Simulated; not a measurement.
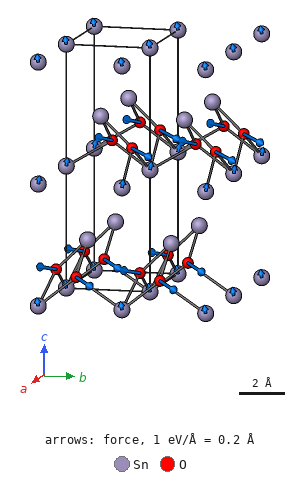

Starting geometry of crystalline SnO (set up in Cmc2_1) with the computed forces as blue arrows. A ball-and-stick model of the cell of the calculation, repeated 2 × 2 × 1 with one cell outlined, seen slightly off an axis.

Method: DFT, PAW plane waves, r2SCAN.

The input:
```yaml
crystal:
  lattice:
    - [2.53077852, 2.89521062, 0.0]
    - [2.53077852, -2.89521062, 0.0]
    - [0.0, 0.0, -11.25690284]
  atoms:
    - { symbol: Sn, position: [0.0, 0.0, 0.0] }
    - { symbol: Sn, position: [0.0, 0.0, 0.5] }
    - { symbol: Sn, position: [0.441, 0.559, 0.746] }
    - { symbol: Sn, position: [0.559, 0.441, 0.246] }
    - { symbol: O, position: [0.43, 0.93, 0.62] }
    - { symbol: O, position: [0.57, 0.07, 0.12] }
    - { symbol: O, position: [0.07, 0.57, 0.62] }
    - { symbol: O, position: [0.93, 0.43, 0.12] }
  symmetry: { tolerance: 0.0003 }
kpoints:
  mp_grid: { grid: [5, 5, 2], shift: [0, 0, 0] }
magnetization:
  spin_polarized: false
scf:
  occupations: { method: fermi_dirac }
hamiltonian:
  pseudopotentials: { kind: paw }
  xc: r2scan
basis:
  ecutwfc: 500
output:
  forces: true
  stress: true
  eigenvalues: true
  write_density: true
  write_potential: true
  elf: true
  volumetric_format: npy
relax:
  max_steps: 40
  cell: {}
```

Run as
```bash
dft run input.yaml --threads 1 --pin off --max-ram 2560MiB --backend cpu --events-out ev --progress --plain --runs-dir out
```

Question: What follows when this structure is relaxed?

Answer: It isn't relaxed: the largest force vector, on O atoms, is 8.50 eV/Å. The atoms end up moving mostly along the starting forces (cosine between the two patterns 0.90). The energy falls by 1006 meV per atom in 7 accepted moves (9 points after the start). The largest force component goes from 8.4 to 0.0013 eV/Å. Pressure: 3.72 GPa at the start and 0.01 GPa at the end. The line search rejected the trial step at point 6 of the run, counted from 0. At 1 point the geometry stayed and the basis and grid were re-selected for the new cell (energy shift of 0.7 meV per atom at most each time). The largest moves relative to the cell, 0.38 Å, are those of O5, O6, O7 and O8. O5 goes along [1 1 0]. By element the largest moves are O 0.38 Å, Sn 0.33 Å. The drawn cell changes as follows: a = b 3.845 → 3.807 Å (−1.0 %), c 11.257 → 9.898 Å (−12.1 %), γ 97.7° → 90.0°; the volume changes by −13.0 %. Among the contacts that change: O5–O7 1.822 → 2.692 Å, Sn3–O5 2.799 → 2.223 Å, Sn1–O6 2.558 → 2.223 Å, Sn3–O5 (another image) 2.016 → 2.223 Å. New near contacts form: Sn3–O5 (2.80 → 2.22 Å), Sn3–O7 (2.80 → 2.22 Å), Sn4–O6 (2.80 → 2.22 Å), Sn4–O8 (2.80 → 2.22 Å). Bond angles that change, for instance: Sn1–O6–Sn4 127.7° → 105.5°, Sn1–O6–Sn1 108.3° → 117.8°, O6–Sn1–O6 108.3° → 117.8°. The space group (tolerance 0.01 Å) goes from Cmc2_1 (No. 36) to P4/nmm (No. 129).

Run time: the run behind this (8 atoms in its input) took 5.8 min (wall time) on one thread of Arm Neoverse V1, with a peak memory of 0.74 GiB. The host was shared with other jobs. The program was a development build.
